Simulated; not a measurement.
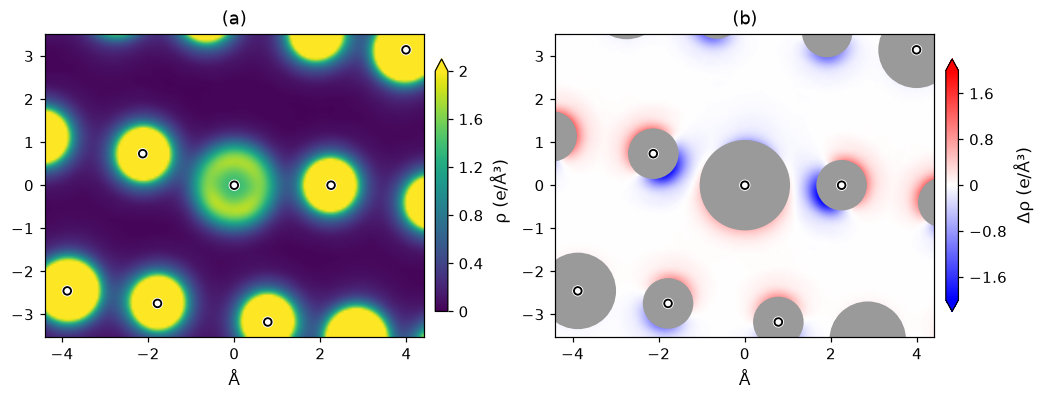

A point defect in SnO2, in a 48-site supercell (relaxed): (a) valence pseudo-density and (b) its difference from the perfect crystal, on a plane through the defect site (centre) and two of its neighbours; periodic copies of the defect may show near the edges. Circles mark nuclei; grey discs cover the cores in (b).

Host space group Imma; k mesh 1×2×2, Gaussian smearing of 0.05 eV; spin-polarised. The host cell comes from a database of computed structures, not from a measurement. Periodic copies of the defect are only 6.8 Å apart, so its states may overlap. The defect started at one place with small seeded moments; other sites and spin states weren't tried.

Method: DFT PBE, scalar-relativistic, plane waves, PAW.

Q: Which defect is it: interstitial H, La on a tin site or interstitial Li?

A: La on a tin site: the site holds an atom whose density differs from that of its host twins. Counted by group (filled d shells left out), the cell holds 1 valence electron fewer than the perfect one, and a moment of 0.5 μB.

Run times: 4.8 min (neutral defect) and 22 s (perfect supercell), on 4 threads of Arm Neoverse N1, with other jobs on the host.
